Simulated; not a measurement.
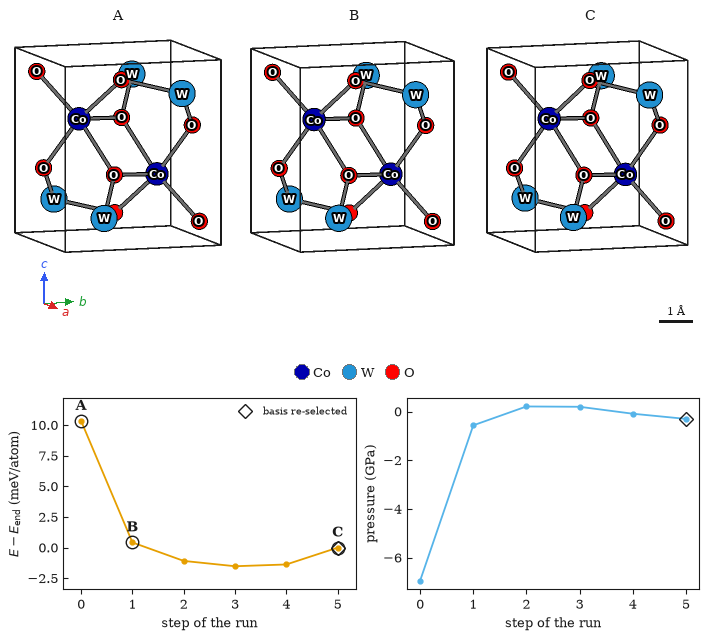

Frames of a relaxation of a crystal of CoWO4 (set up in P1) (coarse preliminary run), marked on the history of the run. Style: ball-and-stick. Shown: the cell of the calculation, slightly off an axis.

Theory: DFT PBE, scalar-relativistic, plane waves, PAW.

Input file:
```yaml
crystal:
  lattice:
    - [4.7013649395, 0.0, 0.0]
    - [0.0673189827, 5.0612540993, 0.0]
    - [0.0004471183, 0.0005159414, 5.766849981]
  atoms:
    - { symbol: Co, position: [0.500321, 0.249686, 0.657959], spin: -2.7 }
    - { symbol: Co, position: [0.50031, 0.749733, 0.341799], spin: 2.7 }
    - { symbol: W, position: [0.999938, 0.250003, 0.172555] }
    - { symbol: W, position: [0.999929, 0.750011, 0.827419] }
    - { symbol: O, position: [0.74085, 0.899366, 0.625183] }
    - { symbol: O, position: [0.259604, 0.600189, 0.626285] }
    - { symbol: O, position: [0.74087, 0.399371, 0.37488] }
    - { symbol: O, position: [0.259452, 0.100102, 0.373829] }
    - { symbol: O, position: [0.78235, 0.431162, 0.891311] }
    - { symbol: O, position: [0.217018, 0.569602, 0.10958] }
    - { symbol: O, position: [0.782334, 0.931155, 0.108731] }
    - { symbol: O, position: [0.217023, 0.069618, 0.890467] }
basis:
  ecutwfc: 420
kpoints:
  mp_grid: { grid: [4, 4, 4] }
hamiltonian:
  xc: pbe
scf:
  occupations: { method: gaussian, width: 0.1 }
output:
  forces: true
  stress: true
  eigenvalues: true
  populations: true
magnetization:
  spin_polarized: true
relax:
  adjacent_minimum: "off"
  f_tol: 0.05
  max_steps: 80
  cell: { stress_tol: 0.5 }
```

Launched with:
```bash
dft run input.yaml --threads 2 --pin off --max-ram 5120MiB --backend cpu --events-out ev --progress --plain --runs-dir out
```

> What happens along the run?

The largest moves relative to the cell, 0.033 Å, are those of W3 and W4. W3 goes along +c. By element the largest moves are W 0.033 Å, O 0.018 Å, Co 0.015 Å. The drawn cell changes as follows: a 4.701 → 4.654 Å (−1.0 %), b 5.062 → 4.967 Å (−1.9 %), c 5.767 → 5.744 Å (−0.4 %), γ 89.2° → 90.4°; the volume changes by −3.2 %. Some distances before and after: Co1–O12 2.106 → 2.055 Å, W3–O10 1.958 → 1.930 Å, W3–O7 1.842 → 1.816 Å, Co1–O5 2.099 → 2.078 Å. The space group (tolerance 0.01 Å) goes from Pc (No. 7) to P2/c (No. 13). The energy falls by 10.3 meV per atom in 4 accepted moves (5 points after the start). The largest force component goes from 0.7 to 0.04 eV/Å. Pressure: −6.95 GPa at the start and −0.30 GPa at the end. At 1 point the geometry stayed and the basis and grid were re-selected for the new cell (energy shift of 1.4 meV per atom at most each time). Energy changes below include the shifts from bases selected anew. From step 0 to 1: volume −2.6 %, energy −9.9 meV per atom. From step 1 to 5: W atoms move most (0.02 Å), volume −0.6 %, energy −0.4 meV per atom.

| step | E − E(0), meV/atom | largest force component, eV/Å | pressure, GPa | volume, Å³/atom | note |
| --- | --- | --- | --- | --- | --- |
| 0 | 0.00 | 0.7025 | -6.95 | 11.435 |  |
| 1 | -9.91 | 0.3198 | -0.57 | 11.138 |  |
| 2 | -11.42 | 0.1170 | 0.21 | 11.062 |  |
| 3 | -11.85 | 0.0556 | 0.20 | 11.039 |  |
| 4 | -11.71 | 0.0403 | -0.09 | 11.067 |  |
| 5 | -10.34 | 0.0403 | -0.30 | 11.067 | same geometry, new basis |

Timing: the PBE cell relaxation behind this (12 atoms in its input) needed 5.9 min of wall time on 2 threads of Arm Neoverse V2. The host was shared, and the program was a development build.
